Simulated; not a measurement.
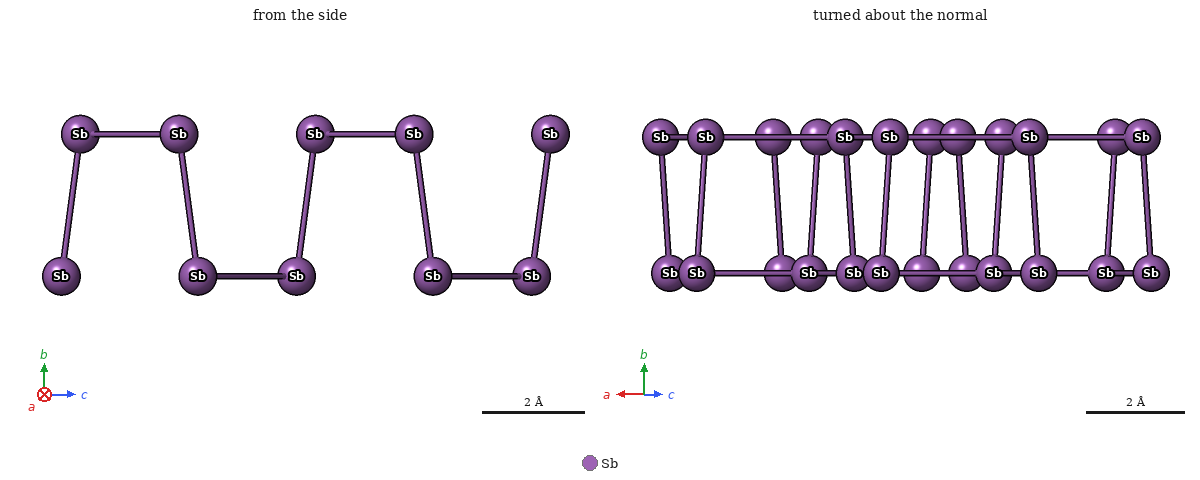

A ball-and-stick picture of a periodic sheet, seen from the side and turned about the normal. The surface normal points up in side views; the vacuum is left out. 2×2 cells are drawn in the plane, with atoms at the edges repeated.

The cell holds 4 Sb.

Q: Estimate the thickness.

A: About 2.8 Å from the lowest to the highest atom.

Q: State the number of planes and their content from above.

A: Two planes: Sb / Sb.

Q: What bonds hold it together?

A: Each Sb is bonded to three Sb in a trigonal pyramidal arrangement at about 2.8 to 2.9 Å. The contacts within bonding distance build Sb layers parallel to the surface.

The structure comes from a structure listed in the Materials Project, with elements exchanged, so it need not be a known form of the compound. The geometry was optimised with the program, DFT PBEsol, scalar-relativistic, plane waves, PAW.

Timing: the PBEsol cell relaxation behind this (4 atoms in its input) took 4.1 min on one thread of Intel Xeon Platinum 8488C (Sapphire Rapids), with a peak memory of 1.1 GiB. The host was shared, so the time is rough. The program was a development build.
